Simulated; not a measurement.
Given this structure:

```yaml
crystal:
  lattice:
    - [3.05745, 0.00000, 0.00000]
    - [-1.52872, 2.64783, 0.00000]
    - [0.00000, 0.00000, 13.68598]
  atoms:
    - { symbol: Ti, position: [0.33333, 0.66667, 0.08401] }
    - { symbol: Ti, position: [0.66667, 0.33333, 0.58401] }
    - { symbol: Ti, position: [0.66667, 0.33333, 0.91599] }
    - { symbol: Ti, position: [0.33333, 0.66667, 0.41599] }
    - { symbol: Al, position: [0.33333, 0.66667, 0.75000] }
    - { symbol: Al, position: [0.66667, 0.33333, 0.25000] }
    - { symbol: C, position: [0.00000, 0.00000, 0.00000] }
    - { symbol: C, position: [0.00000, 0.00000, 0.50000] }
```

Question: Before looking at a picture, describe the arrangement of atoms.

Answer: Formula: Ti$_{2}$AlC. Its lattice is primitive hexagonal, its space group P6_3/mmc (No. 194). One cell contains 4 Ti, 2 Al, 2 C, 8 atoms in all. Counting contacts within bonding distance, the coordination numbers are Ti 9, Al 6 and C 6. Some metal-metal contacts may not be counted.

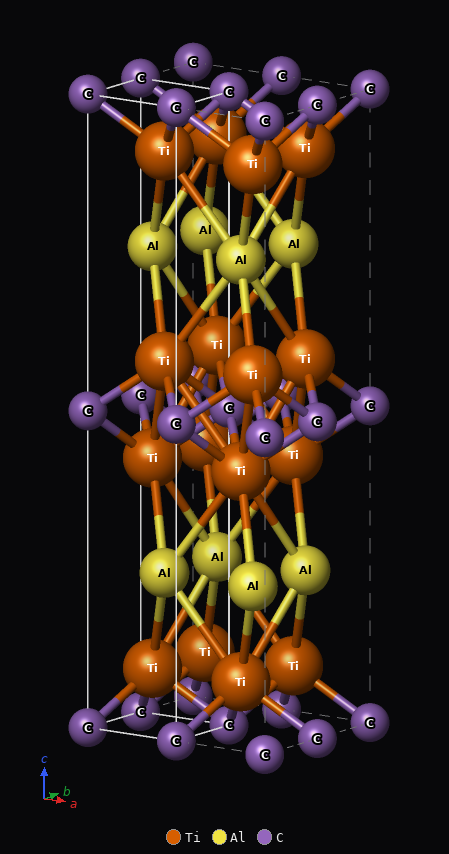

The crystal in a ball-and-stick representation, seen slightly off an axis. The structure is repeated 2×2×1 times; solid lines mark one conventional unit cell.

The initial geometry was a structure listed in the Materials Project. Earlier steps of the study, as a rule a relaxation of our own, may have changed the cell and positions, so they can lie some per cent off the listed ones. A calculation with the program used it as input.

At this level of theory the run's own cell isn't at rest (stretched, at -7 GPa), so its distances can differ from those at equilibrium, the more so the softer the solid.

Time and hardware: a run of the LDA single point behind this (8 atoms in its input) took 1.4 s of wall time on 2 threads of Intel Xeon Platinum 8375C (Ice Lake), with a peak memory of 0.46 GiB. Command: `dft run input.yaml --threads 2 --pin off --max-ram 6144MiB --backend cpu --events-out ev --progress --plain --runs-dir out`. The host was shared, so the time is rough. The program was a development build.
